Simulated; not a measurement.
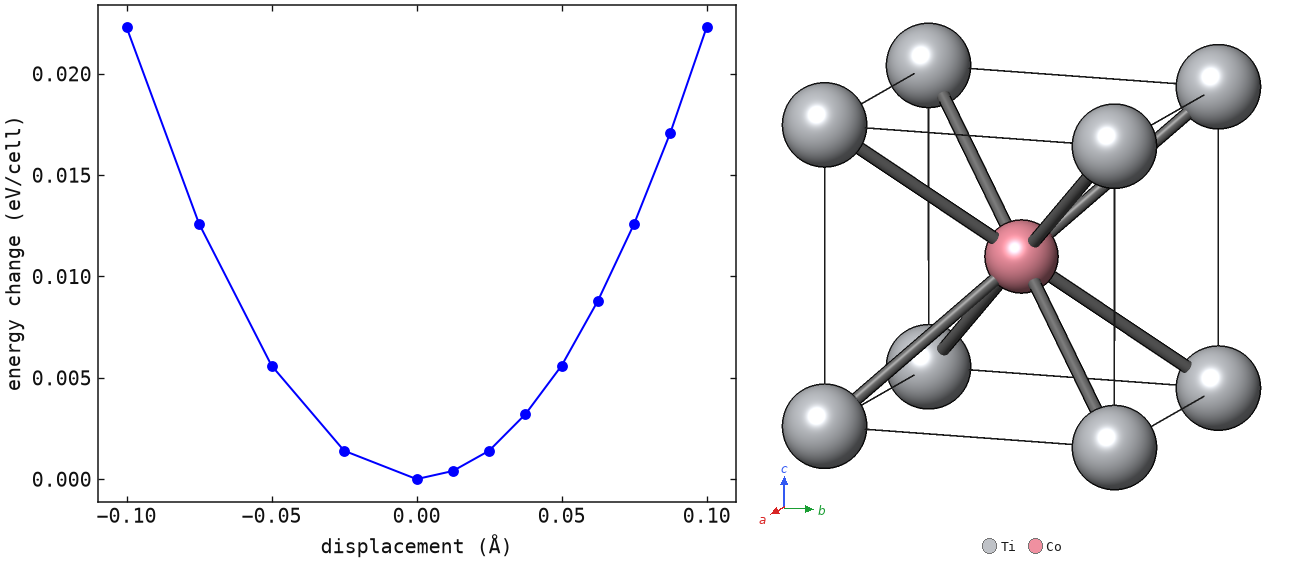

The figure shows the energy change against displacement for TiCo, space group Pm-3m (No. 221). The cell is drawn beside the plot.

The given structure:
```yaml
crystal:
  lattice:
    - [2.98611, 0.00000, 0.00000]
    - [0.00000, 2.98611, 0.00000]
    - [0.00000, 0.00000, 2.98611]
  atoms:
    - { symbol: Ti, position: [0.00000, 0.00000, 0.00000] }
    - { symbol: Co, position: [0.50000, 0.50000, 0.50000] }
```

Computed with an electronic-structure code: all atoms of one element of a crystal moved along a line, all else fixed, by plane-wave density functional theory with PAW datasets, free energies less that of the undisturbed cell, pressure positive in compression; scalar-relativistic. Level: PBEsol, collinear spin.

- wave cutoff: 420 eV
- k mesh: 16×16×16
- occupations: Gaussian
- smearing width: 0.15 eV
- k shift: (0, 0, 0) (mesh steps)
- start: as given
- moved element: Ti
- direction: (0, 0, 1) (Cartesian unit vector)

The points at displacement −0.075, −0.025, 0.05 and 0.1 follow from computed ones by symmetry.

From this curve and the settings, what does the calculation give for the force along the direction (sum over moved atoms), pressure and total moment at the same points?

The force along the direction (sum over moved atoms) falls from 0.4441 eV/Å at displacement −0.1000 Å to −0.4441 eV/Å at 0.1000 Å, and changes sign near 0.000 Å. The pressure goes from −7.129 GPa at displacement −0.1000 Å to −7.129 GPa at 0.1000 Å, not monotonically, with a low of −7.567 GPa at 0.0000 Å. The total moment goes from 0.795 μB/cell at displacement −0.1000 Å to 0.795 μB/cell at 0.1000 Å, not monotonically, with a high of 0.807 μB/cell at 0.0000 Å.

```json
{"displacement (Å)": "-0.1000", "force along the direction (sum over moved atoms) (eV/Å)": "0.4441", "pressure (GPa)": "-7.129", "total moment (μB/cell)": "0.795"}
{"displacement (Å)": "-0.0750", "force along the direction (sum over moved atoms) (eV/Å)": "0.3350", "pressure (GPa)": "-7.320", "total moment (μB/cell)": "0.800"}
{"displacement (Å)": "-0.0500", "force along the direction (sum over moved atoms) (eV/Å)": "0.2241", "pressure (GPa)": "-7.457", "total moment (μB/cell)": "0.804"}
{"displacement (Å)": "-0.0250", "force along the direction (sum over moved atoms) (eV/Å)": "0.1123", "pressure (GPa)": "-7.540", "total moment (μB/cell)": "0.806"}
{"displacement (Å)": "0.0000", "force along the direction (sum over moved atoms) (eV/Å)": "0.0000", "pressure (GPa)": "-7.567", "total moment (μB/cell)": "0.807"}
{"displacement (Å)": "0.0125", "force along the direction (sum over moved atoms) (eV/Å)": "-0.0562", "pressure (GPa)": "-7.562", "total moment (μB/cell)": "0.807"}
{"displacement (Å)": "0.0250", "force along the direction (sum over moved atoms) (eV/Å)": "-0.1123", "pressure (GPa)": "-7.540", "total moment (μB/cell)": "0.806"}
{"displacement (Å)": "0.0375", "force along the direction (sum over moved atoms) (eV/Å)": "-0.1683", "pressure (GPa)": "-7.506", "total moment (μB/cell)": "0.806"}
{"displacement (Å)": "0.0500", "force along the direction (sum over moved atoms) (eV/Å)": "-0.2241", "pressure (GPa)": "-7.457", "total moment (μB/cell)": "0.804"}
{"displacement (Å)": "0.0625", "force along the direction (sum over moved atoms) (eV/Å)": "-0.2797", "pressure (GPa)": "-7.396", "total moment (μB/cell)": "0.803"}
{"displacement (Å)": "0.0750", "force along the direction (sum over moved atoms) (eV/Å)": "-0.3350", "pressure (GPa)": "-7.320", "total moment (μB/cell)": "0.800"}
{"displacement (Å)": "0.0875", "force along the direction (sum over moved atoms) (eV/Å)": "-0.3898", "pressure (GPa)": "-7.231", "total moment (μB/cell)": "0.798"}
{"displacement (Å)": "0.1000", "force along the direction (sum over moved atoms) (eV/Å)": "-0.4441", "pressure (GPa)": "-7.129", "total moment (μB/cell)": "0.795"}
```

Caveats: reference crystal is not relaxed; state may not be the lowest.

Cost: 9 of the runs behind this (PBEsol single point; inputs of 2 atoms) took 9 to 35 s of wall time each (median 32 s), on one thread of Intel Xeon 6975P-C (Granite Rapids). Launch command: `dft run input.yaml --threads 1 --pin off --max-ram 2560MiB --backend cpu --events-out ev --progress --plain --runs-dir out`. The hosts were shared with other jobs. The program was a development build.
